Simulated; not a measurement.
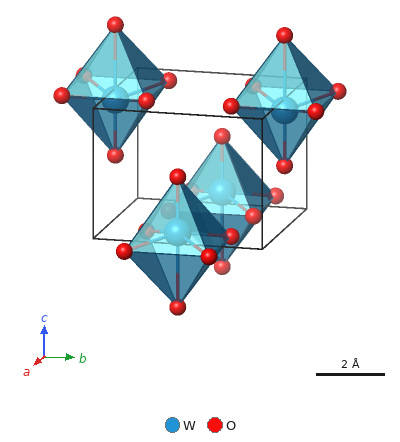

Figure 1. The input geometry (polyhedral view of the cell of the calculation, seen slightly off an axis; polyhedra are completed across the faces of the cell). An atom can appear more than once, as a periodic image.

# WO₃: single-point calculation

- system: WO₃ (P4/nmm, 8 atoms in the cell)
- method: DFT LDA, scalar-relativistic, plane waves, PAW, PAW set soft_1, no spin polarisation

The structure derives from an entry of the Crystallography Open Database. Figures and captions count atoms from 1; the log counts them from 0 in places.

## Output
```
Warning: [file] the record states the generating functional pbe (its physics header spells it `PBE`), which answers neither for hamiltonian.xc's functional nor for the lda family's — results may be inconsistent (PPs are generated against a specific XC)
Warning: [file] the record states the generating functional pbe (its physics header spells it `PBE`), which answers neither for hamiltonian.xc's functional nor for the lda family's — results may be inconsistent (PPs are generated against a specific XC)
Engine: dft, aarch64-unknown-linux-gnu
Pseudopotentials: kind: paw
Pseudopotential: W, paw, valence charge 14, recommended cutoff 420 eV (normal), [file]
Pseudopotential: O, paw, valence charge 6, recommended cutoff 420 eV (normal), [file]
Functional definition: SPW92
  exchange = slater_x
  correlation = pw_c
Crystal: 8 atoms, lattice volume = 108.470 Å³
Basis set: ecut = 520 eV, 2939 PW (Γ)
Bands: 40, of which v1, the nominal top of the filled ones, is band 32 counted from 1 (31 counted from 0)
Symmetry: 16 space group operations
Space group: P4/nmm (ITA 129), of the structure as read, at distance tolerance 4.8e-5 Å
k-points: 60 of 360
Non-local potential: W, projectors of the file, l = 0: 3, l = 1: 2, l = 2: 2, l = 3: 1
Non-local potential: O, projectors of the file, l = 0: 2, l = 1: 2, l = 2: 1
PAW form: soft (Blöchl's): semilocal exchange-correlation on the pseudo side does not see the compensation charge
PAW frozen core: W, regenerated for the run's functional, and the local potential with it (the file was generated under x = pbe(κ = 0.804, μ = 0.2195149727645171), c = pbe(β = 0.06672455060314922))
PAW frozen core: O, regenerated for the run's functional, and the local potential with it (the file was generated under x = pbe(κ = 0.804, μ = 0.2195149727645171), c = pbe(β = 0.06672455060314922))
PAW one-centre angular grid: W, 590 points (default); XC on 64 Gauss nodes
PAW one-centre angular grid: O, 110 points (default); XC on 64 Gauss nodes
Initial density: superposition of atomic densities (chi_scale 0.1, normalization cell, long waves kept (reshape's long-wave potential 0.00 eV rms))
Initial wavefunctions: pseudopotential atomic-orbital guess
Functional: x = slater, c = lda
SCF iter   1: F=—  HF=-23598.484634 eV  |F-HF|=—  |Δ(HF+E_count)|=         —  Δρ=1.19e-1  dr2=1.42e1  ethr=3.10e-3  ⟨swp⟩=5.7  Hψ=8701  notcnv=0  defer=1
preconditioner: auto → Resta (q_TF=auto, 2.499 Å⁻¹)  ε∞=4.7  [insulator: Δε(μ)=2.455 eV  Ē_g=12.765 eV  σ=0.050 eV  W_gap=1.00  n_scr=30 (ndim 8)  ℏωp=24.7 eV  f_vac=0.102  D(μ)=0.00/eV (n_scr^D=0)  ε∞_Penn≈4.7]
SCF iter   2: F=—  HF=-23595.479044 eV  |F-HF|=—  |Δ(HF+E_count)|=    3.01e0  Δρ=5.09e-2  dr2=1.63e0  ethr=3.10e-3  ⟨swp⟩=3.0  Hψ=5025  notcnv=0  defer=126
preconditioner: auto → LDOS  [metal: Δε(μ)=0.001 eV  Ē_g=11.508 eV  σ=0.050 eV  W_gap=0.01  n_scr=30 (ndim 8)  ℏωp=24.7 eV  f_vac=0.121  D(μ)=1.24/eV (n_scr^D=4)  β→1.0]
SCF iter   3: F=—  HF=-23595.152354 eV  |F-HF|=—  |Δ(HF+E_count)|=   3.27e-1  Δρ=1.89e-2  dr2=4.15e-1  ethr=2.55e-3  ⟨swp⟩=2.1  Hψ=4094  notcnv=0  defer=127
SCF iter   4: F=—  HF=-23595.183963 eV  |F-HF|=—  |Δ(HF+E_count)|=   3.16e-2  Δρ=2.39e-2  dr2=5.81e-1  ethr=6.49e-4  ⟨swp⟩=2.6  Hψ=4202  notcnv=0  defer=127
SCF iter   5: F=—  HF=-23595.078525 eV  |F-HF|=—  |Δ(HF+E_count)|=   1.05e-1  Δρ=7.12e-3  dr2=5.28e-2  ethr=6.49e-4  ⟨swp⟩=2.0  Hψ=3338  notcnv=0  defer=130
SCF iter   6: F=—  HF=-23595.068201 eV  |F-HF|=—  |Δ(HF+E_count)|=   1.03e-2  Δρ=1.47e-3  dr2=2.27e-3  ethr=8.24e-5  ⟨swp⟩=2.1  Hψ=3503  notcnv=0  defer=130
SCF iter   7: F=—  HF=-23595.067796 eV  |F-HF|=—  |Δ(HF+E_count)|=   4.05e-4  Δρ=2.09e-4  dr2=4.05e-5  ethr=3.55e-6  ⟨swp⟩=2.2  Hψ=3484  notcnv=0  defer=130
SCF iter   8: F=—  HF=-23595.067791 eV  |F-HF|=—  |Δ(HF+E_count)|=   4.90e-6  Δρ=1.83e-5  dr2=3.23e-7  ethr=6.32e-8  ⟨swp⟩=2.0  Hψ=3377  notcnv=0  defer=130
SCF iter   9: F=-23595.067791 eV  HF=-23595.067791 eV  |F-HF|=1.87e-9  |Δ(HF+E_count)|=   5.70e-9  Δρ=2.80e-6  dr2=3.30e-9  ethr=1.56e-10  ⟨swp⟩=14.6  Hψ=17265  notcnv=0
SCF 1 converged in 9 iterations: F = -23595.067791 eV  dr2 = 3.30e-9
  greatest PAW one-centre occupation: 1.000 electrons in one spin orbital (limit 2), on the W atom at site 1 (counted from 0), in its partial waves of l = 0
```

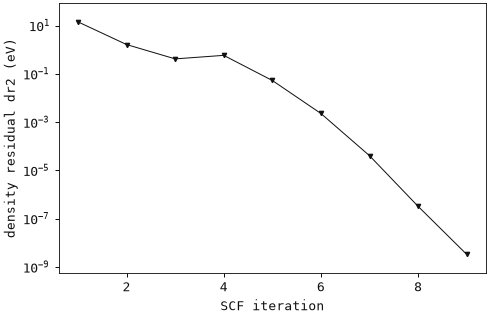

Figure 2. Convergence of the self-consistent field: density residual dr2 against the SCF iteration. The residual falls almost steadily, with no more than small rises.

```
SCF converged after 9 iterations
Free energy (F): -23595.067791 eV
Harris-Foulkes:  -23595.067791 eV  (|F-HF|=1.87e-9)
Internal energy: -23595.067791 eV  (E = F + TS)
E sigma→0 (E₀):  -23595.067791 eV
Fermi energy:    6.346723 eV
--- Per-component energies (eV) ---
  E_band       = -708.986122
  E_kinetic    = 1837.394458
  E_local      = -5307.287018  (includes V_loc(G=0)·N_el)
  E_nonlocal   = 290.790189
  E_hartree    = 2033.948928
  E_xc         = -945.753869
  E_vxc        = -994.940089  (∫ρ·V_xc dr)
  E_paw        = -17560.826302  (= ΣΔE_a)
  E_vpaw       = -602.843708  (= ΣTr[D̂ρ^β])
  E_aug_tail   = 0.001333  (compensation charges beyond the density's cutoff)
  E_ewald      = -3944.483537
  E_core_change = 1.148028  (= ΣΔE_core)
  E_smearing   = -0.000000  (= −TS)
  E_closure    = 0.000000  (closes the sum)
  Σ components = -23595.067791   (vs F -23595.067791, Δ=0.00e0)
--- Forces (eV/Å), atoms counted from 1 ---
  atom   1  W      0.00000000     0.00000000     1.80803673
  atom   2  W      0.00000000     0.00000000    -1.80803673
  atom   3  O      0.00000000     0.00000000     0.00000000
  atom   4  O      0.00000000     0.00000000    -0.00000000
  atom   5  O      0.00000000    -0.00000000     0.00000000
  atom   6  O      0.00000000     0.00000000     0.00000000
  atom   7  O      0.00000000     0.00000000    -1.42079012
  atom   8  O      0.00000000     0.00000000     1.42079012
  max |Σ_I F_I| component: 4.44e-16 eV/Å
--- Stress (GPa, compression-positive) ---
        2.861785       0.000000       0.000000
        0.000000       2.861785       0.000000
        0.000000       0.000000       5.549735
  P = ⅓ Tr σ = 3.7578 GPa (37.578 kbar)
--- Band table (eV; the first three rows and the last of 60) ---
  k-point 0: bands = ["-68.4816", "-68.4807", "-32.9523", "-32.9494", "-32.8266", "-32.8266", "-32.7512", "-32.7512", "-12.3663", "-11.4473", "-11.3942", "-11.1845", "-10.2017", "-10.2017", "-1.2906", "-0.9387", "0.0676", "1.5047", "1.5047", "2.6461", "2.8358", "2.8358", "3.1600", "3.1600", "3.3740", "4.1583", "4.1583", "4.2293", "4.7835", "4.8771", "4.8771", "6.0924", "6.6112", "8.1241", "8.1241", "10.7186", "11.5709", "11.6609", "11.6609", "11.7917"]
  k-point 1: bands = ["-68.4816", "-68.4807", "-32.9558", "-32.9528", "-32.8264", "-32.8264", "-32.7510", "-32.7510", "-12.3331", "-11.4458", "-11.3141", "-11.1373", "-10.2007", "-10.2007", "-1.2911", "-0.9395", "0.0753", "1.2894", "1.2894", "2.2299", "2.9166", "2.9166", "2.9989", "3.1244", "3.1244", "4.1569", "4.2782", "4.2782", "4.7633", "4.8740", "4.8740", "6.0930", "6.6096", "8.3180", "8.3180", "11.1365", "11.5686", "11.6763", "11.6763", "11.7921"]
  k-point 2: bands = ["-68.4816", "-68.4807", "-32.9650", "-32.9616", "-32.8257", "-32.8257", "-32.7505", "-32.7505", "-12.2543", "-11.4421", "-11.0959", "-10.9957", "-10.1980", "-10.1980", "-1.2925", "-0.9417", "0.0957", "0.8820", "0.8820", "1.3233", "2.0023", "2.8450", "2.8450", "3.1402", "3.1402", "4.0623", "4.6149", "4.6149", "4.7110", "4.8896", "4.8896", "6.0946", "6.6051", "8.8039", "8.8039", "11.5629", "11.7315", "11.7315", "11.7925", "11.9038"]
  k-point 59: bands = ["-68.4812", "-68.4812", "-32.9867", "-32.9867", "-32.8297", "-32.8297", "-32.7442", "-32.7442", "-11.7341", "-11.7341", "-10.4657", "-10.4657", "-10.2454", "-10.2454", "-1.1410", "-1.1410", "-0.4050", "-0.4050", "0.1446", "0.1446", "2.2845", "2.2845", "2.4555", "2.4555", "3.5681", "3.5681", "3.8941", "3.8941", "4.2439", "4.2439", "5.5367", "5.5367", "10.0023", "10.0023", "10.1927", "10.1927", "12.0388", "12.0388", "12.9816", "12.9816"]
```

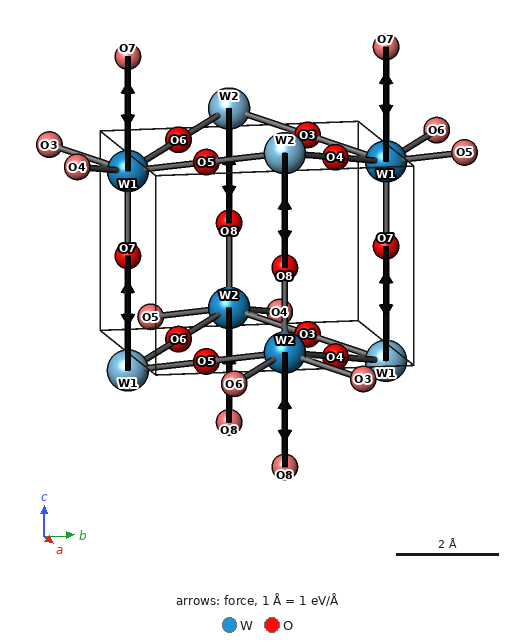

Figure 3. Forces on the atoms as black arrows (ball-and-stick view of the cell of the calculation, seen slightly off an axis; neighbours outside the cell are drawn fainter; atoms are numbered from 1 in the order of the input). The largest act on W1, W2 (1.81 eV/Å); O7, O8 (1.42 eV/Å). The geometry is not a stationary point of this energy.

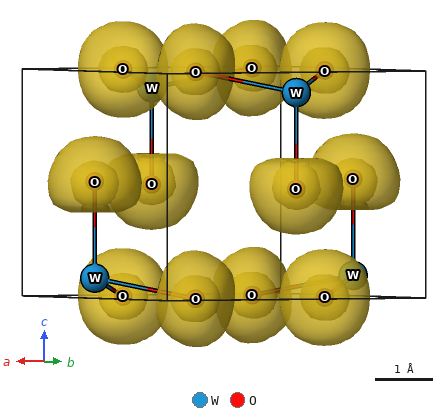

Figure 4. Isosurface of the electron localisation function at 0.75 (yellow), seen at an oblique angle. Only the valence region is drawn (cores and ρ < 0.01 e/Å³ removed). Sticks mark near contacts. The outline is the cell set on symmetry axes. Along the contacts the grid gives the following. W–O (1.70 Å): the ELF peaks at about 0.75 in the valence shell of O, 0.5 Å from its nucleus, and drops to about 0.35 between the two atoms. W–O (1.88 Å): the ELF peaks at about 0.80 in the valence shell of O, 0.6 Å from its nucleus, and drops to about 0.25 between the two atoms. In a PAW calculation such maps are meaningful between the atoms, not at the nuclei.

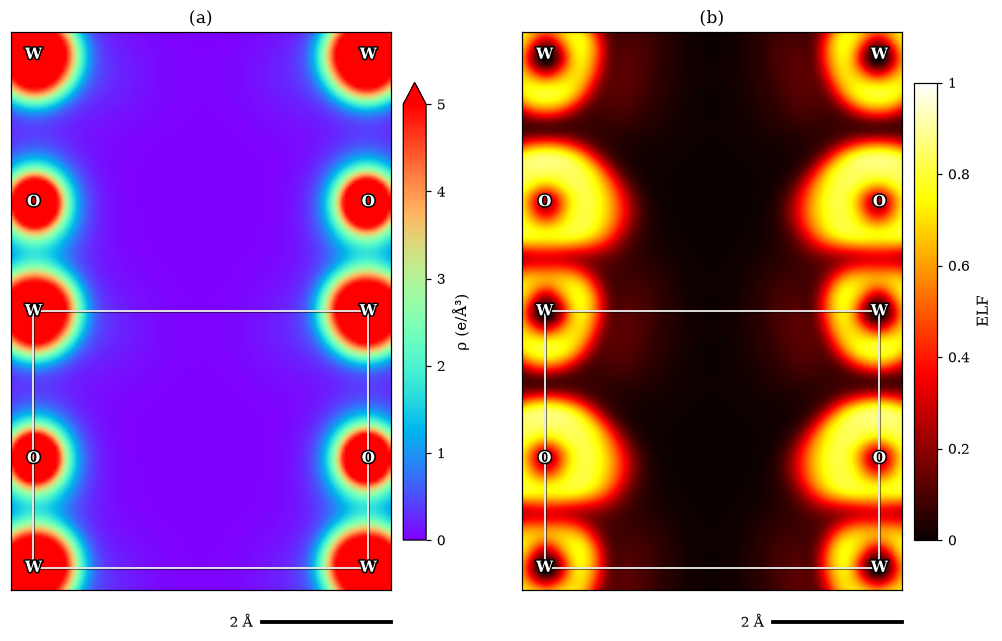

Figure 5. (a) valence charge density (pseudo); (b) ELF on the (100) plane of the conventional cell. W–O (1.70 Å): ρ is about 1.8 e/Å³ halfway; the ELF peaks at about 0.75 in the valence shell of O, 0.5 Å from its nucleus, and drops to about 0.35 between the two atoms. Away from the nuclei the density in this plane falls to 0.002 e/Å³ at its lowest. The strong features right at W lie inside the PAW spheres (semicore, d or f shells) and say nothing about bonding.

This output came from the following input.

## The input
```yaml
crystal:
  lattice:
    - [5.211370209, 0.0, 0.0]
    - [0.0, 5.211370209, 0.0]
    - [0.0, 0.0, 3.9939941282]
  atoms:
    - { symbol: W, position: [0.5, 0.0, 0.9113048217] }
    - { symbol: W, position: [0.0, 0.5, 0.0886951783] }
    - { symbol: O, position: [0.25, 0.75, 0.0] }
    - { symbol: O, position: [0.75, 0.75, 0.0] }
    - { symbol: O, position: [0.75, 0.25, 0.0] }
    - { symbol: O, position: [0.25, 0.25, 0.0] }
    - { symbol: O, position: [0.5, 0.0, 0.4854065938] }
    - { symbol: O, position: [0.0, 0.5, 0.5145934062] }
basis:
  ecutwfc: 520.0
kpoints:
  mp_grid: { grid: [6, 6, 10] }
hamiltonian:
  xc: lda
  pseudopotentials: { kind: paw, paw: { folder: soft_1 } }
scf:
  occupations: { method: gaussian, width: 0.05 }
output:
  forces: true
  stress: true
  eigenvalues: true
  write_density: true
  write_potential: true
  elf: true
  volumetric_format: npy
```

Run as:
```bash
dft run input.yaml --threads 2 --pin off --max-ram 4096MiB --backend cpu --events-out ev --progress --plain --runs-dir out
```

## Summary

| quantity | value |
| --- | --- |
| outcome | converged |
| space group (tolerance 0.01 Å) | P4/nmm (129) |
| electrons treated | 64 |
| free energy | −23595.0678 eV |
| Fermi energy | 6.347 eV |
| gap on the k-point mesh | 0.49 eV |
| pressure | 3.76 GPa |
| largest force (length of the vector) | 1.808 eV/Å |
| hardware | 2 threads of Arm Neoverse N1, 98 GiB of memory available, shared host |
| wall time | 29 s (CPU time 56 s) |
| peak memory | 0.53 GiB |

## Notes

The program warns: the PAW datasets were made with another functional. Spin–orbit coupling is left out, which matters for W.
